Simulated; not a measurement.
# AlIr: what the electrons do

Space group Pm-3m. The cell comes from a database of computed structures, not from a measurement.

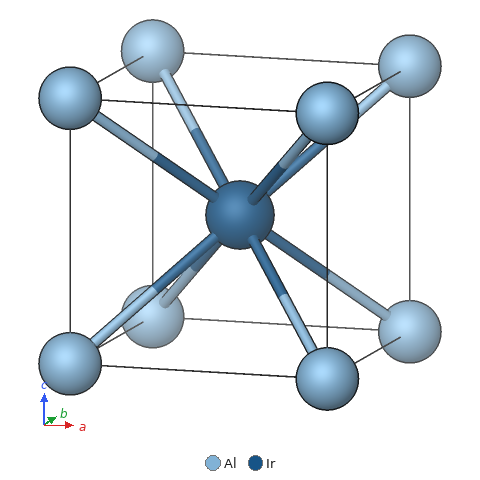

The conventional cell.

```xyz
2
Lattice="2.9946 0.0000 0.0000 0.0000 2.9946 0.0000 0.0000 0.0000 2.9946" Properties=species:S:1:pos:R:3 pbc="T T T"
Al    0.0000    0.0000    0.0000
Ir    1.4973    1.4973    1.4973
```

The calculation used an electronic-structure code, DFT PBEsol, scalar-relativistic, plane waves, PAW.

Core electrons are frozen (PAW), so the maps are meaningful between the atoms, not at the nuclei.

## 1. Bonding charge

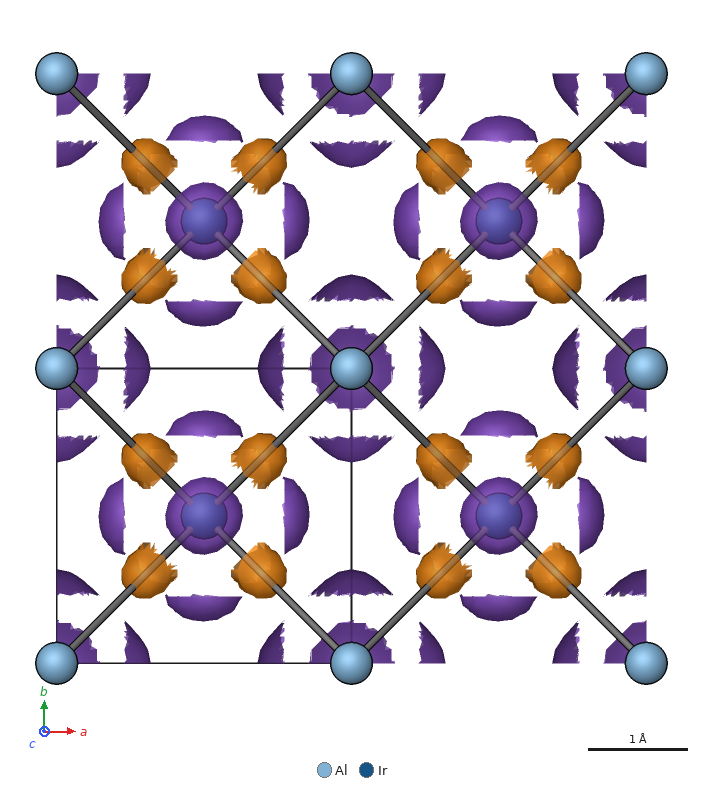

Deformation density (self-consistent density less superposed neutral spherical atoms): orange surfaces at +0.04 and purple ones at −0.04 e/Å³, in the conventional cell, repeated, seen along the c axis (the regions close to the nuclei are left out). Cores are masked to 0.8 Å (Al) and 0.9 Å (Ir).

> Read the map: where is density gained and where lost?

Al–Ir (2.59 Å): Δρ is +0.04 e/Å³ at the midpoint.
Al–Al (2.99 Å): Δρ is −0.007 e/Å³ at the midpoint.
Ir–Ir (2.99 Å): Δρ is +0.03 e/Å³ at the midpoint.
Over the whole cell, outside the masked cores, the largest gain lies at the edge of the masked core of Ir, and the largest loss lies there too, in other directions.
The rearranged charge, half the integral of |Δρ|, is about 0.20 e an atom.
Bader charges: Al +2.20 and Ir −2.20 e. Among metals such charges hang on how the charge between the atoms is shared out.

## 2. Moving an atom

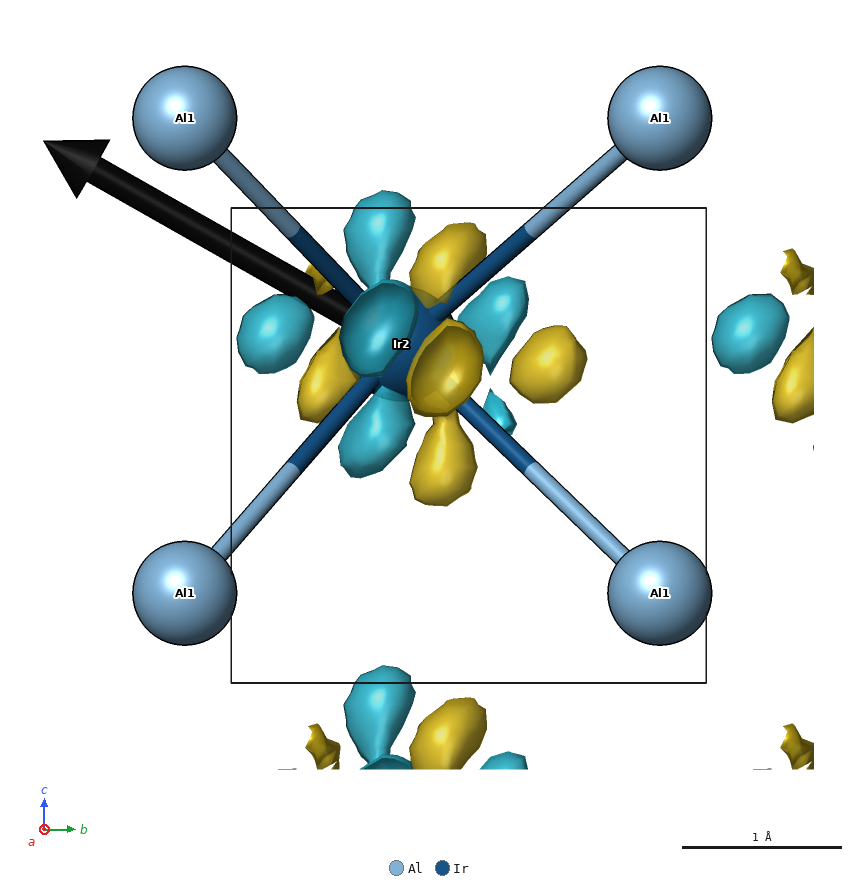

Ir2 was moved by 0.15 Å along [0 −2 1] in the axes of the cell drawn (arrow, not to scale). Change of the density less the rigid motion of the neutral atom's own density: yellow surfaces at +0.04 and cyan ones at −0.04 e/Å³, in the cell of the calculation (origin moved) seen along the a axis.

> How do the electrons respond beyond following the atom?

About 0.16 e is rearranged in the cell. Outside the cores the largest gain lies at the edge of the masked core of Ir, and the largest loss, 0.04 e/Å³, lies 1.0 Å from an iridium nucleus.

> How much does the computed force on the atom change?

The force on it changes by 1.13 eV/Å along the move, against it: a stiffness of about 7.5 eV/Å² for this sublattice shift.

## 3. Change of volume

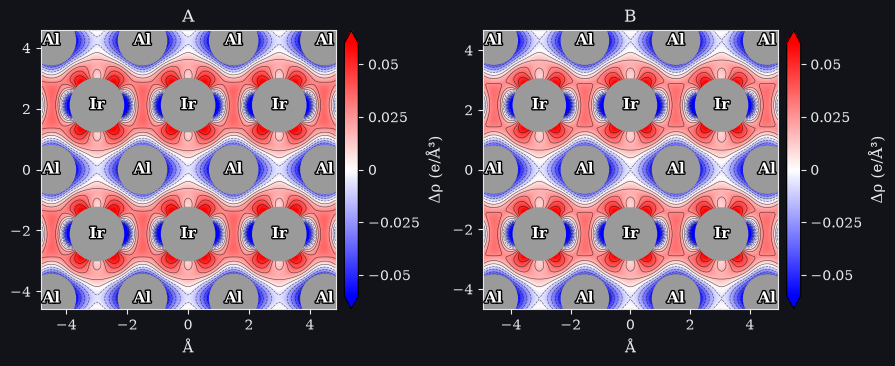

AlIr: deformation density on the (101̄) plane of the conventional cell at two volumes, with the same fractional coordinates and one colour scale. Grey discs cover the cores. Panel B has 106 % of the volume of panel A.

> What changes between the database cell and the scaled one?

From A to B, Al–Ir goes from 2.59 to 2.64 Å, and Δρ at its midpoint from +0.038 to +0.035 e/Å³.
From A to B, Ir–Ir goes from 2.99 to 3.05 Å, and Δρ at its midpoint stays at +0.03 e/Å³.
The pressure is −1 GPa in A and −14 GPa in B.
The rearranged charge is 0.20 e an atom in A and 0.20 e in B.

## 4. Putting it together

The two pressures give a mean stiffness −ΔP/Δln V of about 211 GPa over this range, with the atoms held at their fractional positions.

Time and hardware: 3 timed runs behind this (inputs of 2 atoms) took 21 to 74 s of wall time each, on one thread of Arm Neoverse N1. Launch command: `dft run input.yaml --threads 1 --pin off --max-ram 2560MiB --backend cpu --events-out ev --progress --plain --runs-dir out`. The hosts were shared, and the program was a development build.
